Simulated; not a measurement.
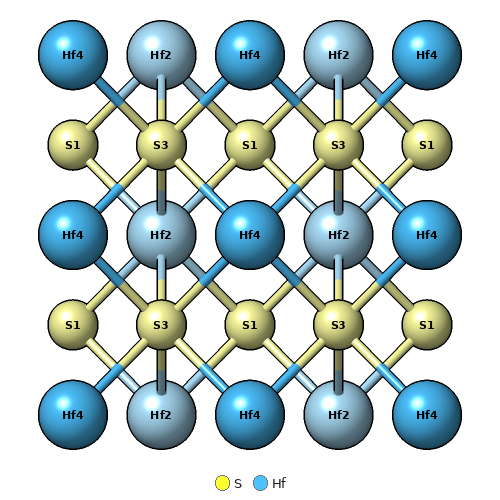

The system is C on a HfS(100) slab cut from the P-6m2 phase, its upper half relaxed before the scan (4 atoms of substrate and one adsorbate in a 1 × 1 cell); the picture shows it without the atoms that are moved over the map. C is moved over the surface cell; relaxed at each place: the height of the adsorbate's atoms; substrate rigid; the origin of the map has the adsorbate above Hf4. Places are given modulo a cell vector. The map is drawn in real space over the plane of the surface. The grid has 8 × 8 points; 25 points were computed and 39 follow by symmetry. Energies: eV, counted from the lowest grid point. With one adsorbate in each 1 × 1 cell, its nearest image is 3.4 Å away, so neighbouring adsorbates interact. All numbers below come from DFT PBE, scalar-relativistic, plane waves, PAW. Settings: cutoff 420 eV, k-mesh 8×8×1, gaussian smearing 0.1 eV, no spin polarisation.

Range: position of C5 along the first surface vector from 0.000 to 0.875; position of C5 along the second surface vector from 0.000 to 0.875.

> What will the energy surface look like?

The lowest grid point is at a fourfold hollow over a second-layer S atom, (4/8, 4/8) of the cell vectors. No other kind of well shows on this grid. The highest grid point, the top site over a surface Hf atom, (0/8, 0/8) of the cell vectors, lies 2.65 eV above the lowest. On the interpolated surface the easiest way out of the lowest well to its copy in the next cell or period passes a barrier of about 1.2 eV. At the lowest point the adsorbate has 1 S at 1.75 Å as nearest neighbours, at the highest 1 Hf at 2.00 Å. Its relaxed height above the top atom is 0.78 Å at the lowest and 2.00 Å at the highest point.

| second ↓, first → | 0/8 | 1/8 | 2/8 | 3/8 | 4/8 | 5/8 | 6/8 | 7/8 |
| --- | --- | --- | --- | --- | --- | --- | --- | --- |
| 7/8 | 2.55 | 2.38 | 2.08 | 1.68 | 0.98 | 1.68 | 2.08 | 2.38 |
| 6/8 | 2.38 | 2.22 | 1.94 | 1.31 | 0.43 | 1.31 | 1.94 | 2.22 |
| 5/8 | 2.07 | 1.91 | 1.38 | 0.47 | 0.11 | 0.47 | 1.38 | 1.91 |
| 4/8 | 1.46 | 1.14 | 0.43 | 0.07 | 0.00 | 0.07 | 0.43 | 1.14 |
| 3/8 | 2.07 | 1.91 | 1.38 | 0.47 | 0.11 | 0.47 | 1.38 | 1.91 |
| 2/8 | 2.38 | 2.22 | 1.94 | 1.31 | 0.43 | 1.31 | 1.94 | 2.22 |
| 1/8 | 2.55 | 2.38 | 2.08 | 1.68 | 0.98 | 1.68 | 2.08 | 2.38 |
| 0/8 | 2.65 | 2.48 | 2.17 | 1.79 | 1.22 | 1.79 | 2.17 | 2.48 |

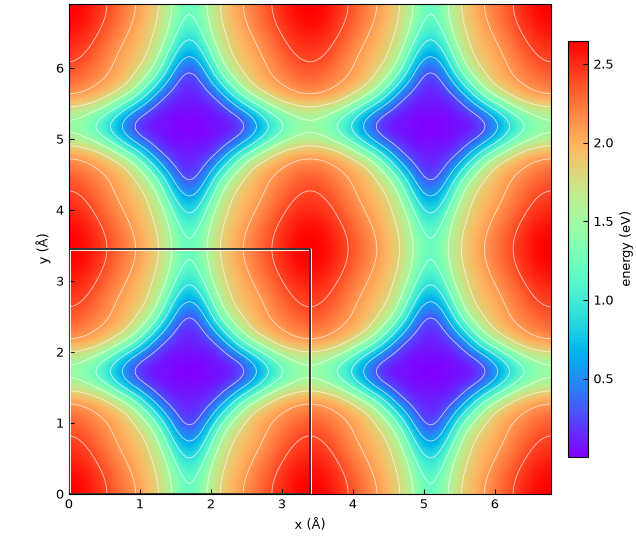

The picture shows a smooth colour map with a few white contour lines, the outline of one cell of the 2 × 2 shown. Between grid points the surface is interpolated.

Time for the 25 points that were run: 13 min on 2 threads of Intel(R) Xeon(R) 6975P-C (Granite Rapids), on a shared host.

PAW datasets: the set soft_1.
